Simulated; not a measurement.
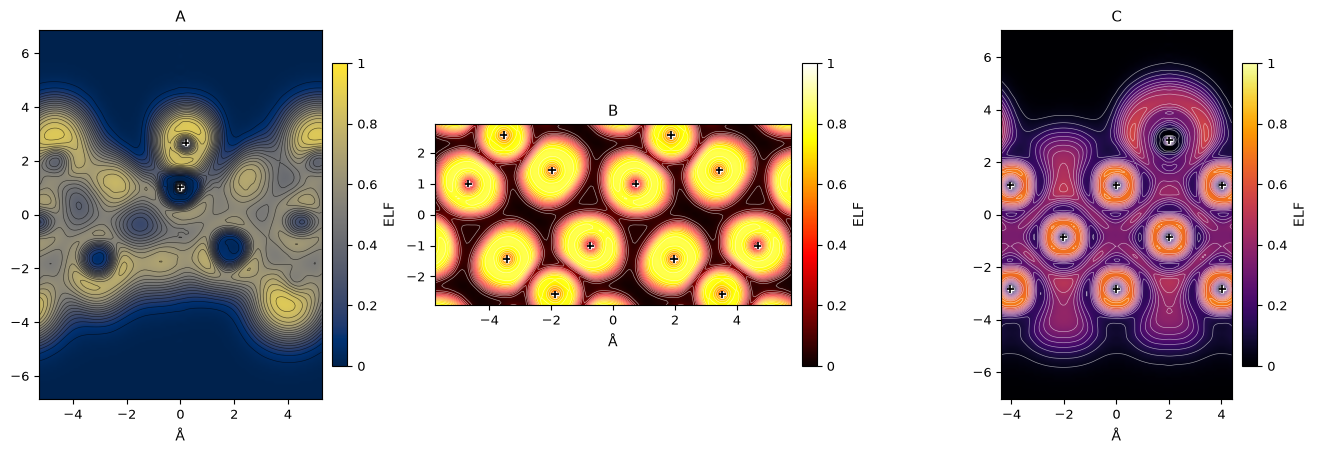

The ELF of 3 systems, each on a plane through atoms (crosses mark nuclei in the plane).

These are results of DFT PBE, scalar-relativistic, plane waves, PAW, not measurements.

System 1: TiO$_{2}$, the (111) plane of the conventional cell. Space group P4₂/mnm; a point of a scan over the structure, not its minimum; computed pressure about 12 GPa in this cell; computed without spin polarisation; PAW files of the earlier set (soft_1).

System 2: GaW$_{12}$ (slab), the (110) plane of the calculation cell, a cut from vacuum to vacuum. A point of a scan over the structure, not its minimum; not relaxed (largest force 0.8 eV/Å); computed without spin polarisation; PAW files of the earlier set (soft_1).

```
W Ga
1.0
     5.70944    0.00000    0.00000
     0.00000    5.70944    0.00000
     0.00000    0.00000   19.44464
W Ga
12 1
Direct
  0.25000 0.25000 0.20571
  0.25000 0.75000 0.20571
  0.75000 0.25000 0.20571
  0.75000 0.75000 0.20571
  0.00000 0.00000 0.30712
  0.00000 0.50000 0.30712
  0.50000 0.00000 0.30712
  0.50000 0.50000 0.30712
  0.25000 0.25000 0.40858
  0.25000 0.75000 0.40858
  0.75000 0.25000 0.40858
  0.75000 0.75000 0.40858
  0.50000 0.50000 0.49739
```

System 3: Al$_{9}$O (slab), the (100) plane of the calculation cell, a cut from vacuum to vacuum. A point of a scan over the structure, not its minimum; not relaxed (largest force 0.9 eV/Å); computed without spin polarisation; PAW files of the earlier set (soft_1).

```
Al O
1.0
     2.85354    0.00000    0.00000
    -1.42677    9.70148    0.00000
     0.00000    0.00000   20.29037
Al O
9 1
Cartesian
  1.4268 0.6295 4.0000
  1.4268 3.3171 4.9957
  0.0000 5.7950 5.1949
  1.4268 8.2728 5.3940
  0.0003 1.2390 6.4002
  -0.0072 3.9215 7.5233
  1.4238 6.3998 7.6799
  -0.0083 8.8388 7.8609
  1.4319 1.7599 8.7904
  1.4319 6.6107 9.3309
```

### Match each panel to its system.

Panel A is system 3, Al$_{9}$O: the plane holds Al and O. Al–O (1.66 Å): the ELF peaks at about 0.85 in the valence shell of O, 0.7 Å from its nucleus, and is about 0.80 at the midpoint. Panel B is system 1, TiO$_{2}$: the plane holds Ti and O. Ti–O (1.94 Å): the ELF peaks at about 0.80 in the valence shell of O, 0.6 Å from its nucleus, and is about 0.20 at the midpoint; no shared electron pair shows on this line. Panel C is system 2, GaW$_{12}$: the plane holds W and Ga. Ga–W (2.66 Å): the ELF is about 0.35 at the midpoint.

Wall time of the runs: PBE single point (6 atoms), 16 s on 2 threads; PBE relaxation (2 runs, 10 to 13 atoms), 71 s to 3.8 min each on 1 to 4 threads. They ran on Arm Neoverse N1. Launch command of the longest: `dft run input.yaml --threads 1 --pin off --max-ram 3072MiB --backend cpu --events-out ev --progress --plain --runs-dir out`. This isn't a like-for-like benchmark. The hosts were shared, so the times are rough. The program was a development build.
